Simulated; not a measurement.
SmS

```
Sm S
1.0
     0.00000    2.95947    2.95947
     2.95947    0.00000    2.95947
     2.95947    2.95947    0.00000
Sm S
1 1
Cartesian
  2.9595 2.9595 2.9595
  0.0000 0.0000 0.0000
```

Space group Fm-3m; computed pressure about −6 GPa in this cell; the SCF solution may not be the lowest one; no Hubbard U on the f states.

Level of theory: Kohn-Sham DFT of a periodic cell, PBEsol, spin-orbit coupling, built-in PAW.

Q: What will maps of the valence pseudo-density and electron localisation function show?

A: Sm–S (2.96 Å): ρ is about 0.21 e/Å³ halfway; the ELF peaks at about 0.85 in the valence shell of S, 0.9 Å from its nucleus, and drops to about 0.10 between the two atoms: no shared electron pair shows on this line.

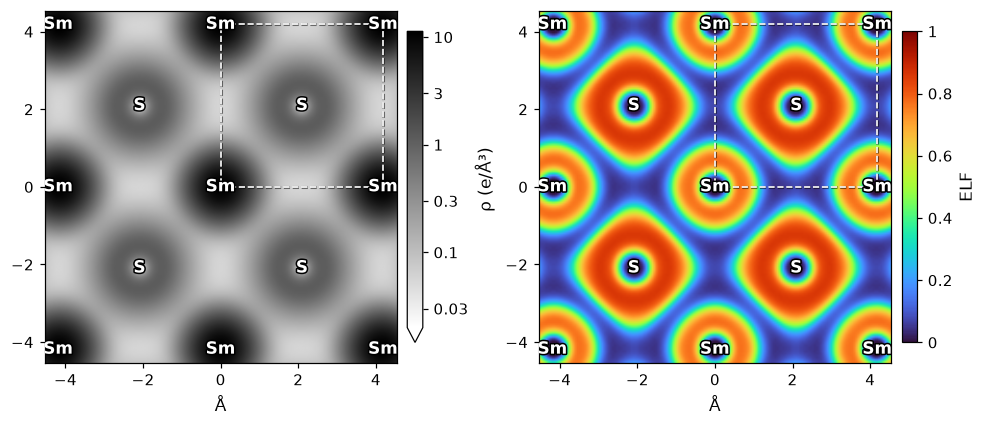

Computed valence pseudo-density and electron localisation function on the (101) plane of the calculation cell, in this order. 

In a PAW calculation such maps are meaningful between the atoms, not at the nuclei.

The PBEsol single point with spin-orbit coupling behind this (2 atoms in its input) took 80 s of wall time on 2 threads of Arm Neoverse V1, with a peak memory of 0.68 GiB. The host was shared, so the time is rough. The program was a development build.
